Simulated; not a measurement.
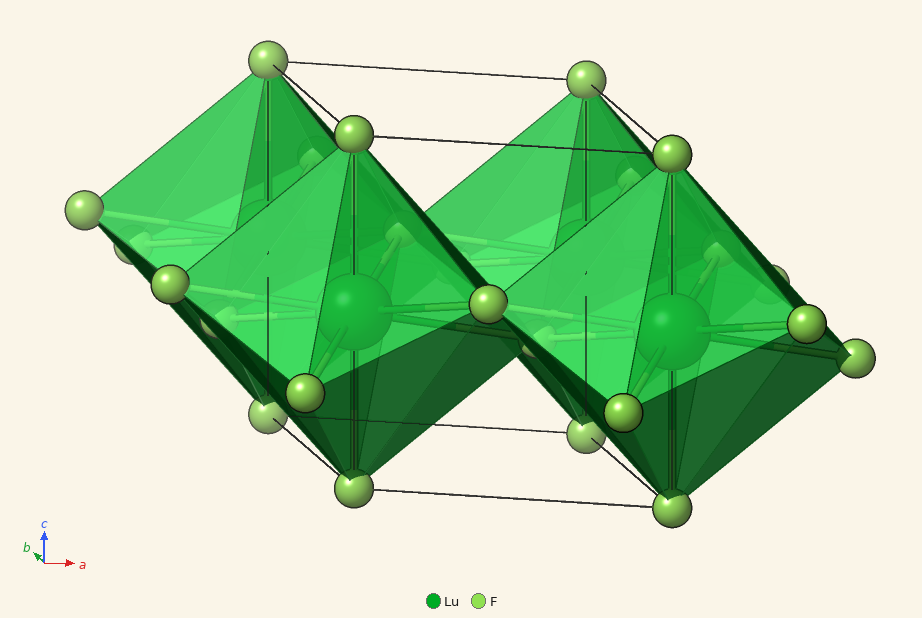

We look at a polyhedral model of the crystal slightly off an axis. One conventional unit cell is outlined, and atoms on its boundary appear in each equivalent place. Some neighbours outside the box are added.

LuF3, space group P-3m1 (No. 164), a = 3.866 Å, b = 3.866 Å, c = 4.268 Å, α = 90.00°, β = 90.00°, γ = 120.00°. Provenance: a structure listed in the Materials Project. Earlier steps of the study may have refined or changed the cell and positions. The program was used for an electronic-structure calculation on it.

This one geometry was computed with an electronic-structure code (DFT, plane waves, PAW) at six levels of theory: LDA, PBE with spin-orbit coupling, LC-wPBE, r2SCANh, HSE06 and r2SCAN. It was relaxed beforehand with r2SCAN.

Question: Which level gives the highest pressure at this volume, and what does that say about its equilibrium volume?

Answer: Highest: PBE with spin-orbit coupling (4.2 GPa), which points to the largest equilibrium volume. Lowest, with the smallest volume: LDA (-5.5 GPa). Levels within 0.5 GPa of each other can't be told apart.

Question: How does the band gap change with the level of theory?

Answer: PBE with spin-orbit coupling: a gap of 6.43 eV, indirect; LDA: a gap of 6.43 eV, indirect; r2SCAN: a gap of 7.26 eV, indirect; r2SCANh: a gap of 8.65 eV, indirect; HSE06: a gap of 9.43 eV, indirect; LC-wPBE: a gap of 14.75 eV, indirect.

Question: Collect the results in a table.

Answer:
| level | cutoff (eV) | k-mesh of the run's cell | gap (eV) | pressure (GPa) |
| --- | --- | --- | --- | --- |
| LDA | 420 | 12×12×6 | 6.43 | -5.5 |
| PBE with spin-orbit coupling | 420 | 12×12×6 | 6.43 | 4.2 |
| LC-wPBE | 420 | 6×6×4 | 14.75 | 2.3 |
| r2SCANh | 500 | 6×6×4 | 8.65 | -0.4 |
| HSE06 | 420 | 6×6×4 | 9.43 | 1.8 |
| r2SCAN | 500 | 12×12×6 | 7.26 | 0.0 |

Gaps are taken on the k-mesh, the band path or extra points of each run.

Time and hardware: 6 timed runs behind this (inputs of 4 atoms) took 7.4 to 91 s of wall time each (median 45 s), on 2 threads of Arm Neoverse V2. For example: LDA single point, 7.4 s; r2SCAN single point, 12 s; LC-wPBE single point, 46 s; HSE06 single point, 77 s; r2SCANh single point, 91 s. Launch command: `dft run input.yaml --threads 2 --pin off --max-ram 2211MiB --backend cpu --events-out ev --progress --plain --runs-dir out`. Each time covers all that its run computed. The hosts were shared with other jobs. The program was a development build.
